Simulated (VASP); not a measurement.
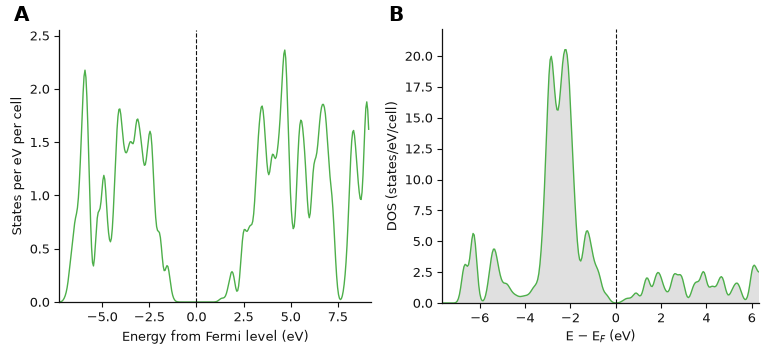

Two computed total densities of states (energies from the Fermi level, put mid-gap where there is a gap; curves built from the levels of the k mesh are broadened by Gaussians of 0.3 to 0.4 eV).

Match each plot to its system.
1. Cu$_{3}$N, space group Pm-3m (No. 221), 4 atoms in the cell, hydrostatic strain +5.8%; PBE, VASP
2. BeSe, space group I-4m2, 2 atoms in the cell, zincblende type, epitaxial (xy) strain +1.0%; PBE, VASP

Answer. A is 2 (BeSe: gap 2.5 eV, 2 atoms in the cell); B is 1 (Cu$_{3}$N: gap 0.6 eV, 4 atoms in the cell).

Run times: of two timed runs behind this (PBE single point; inputs of 2 to 4 atoms), the shorter took 15 s of wall time and the longer 33 s, on one MPI rank of Intel Xeon Platinum 8488C. The hosts were shared with other jobs.
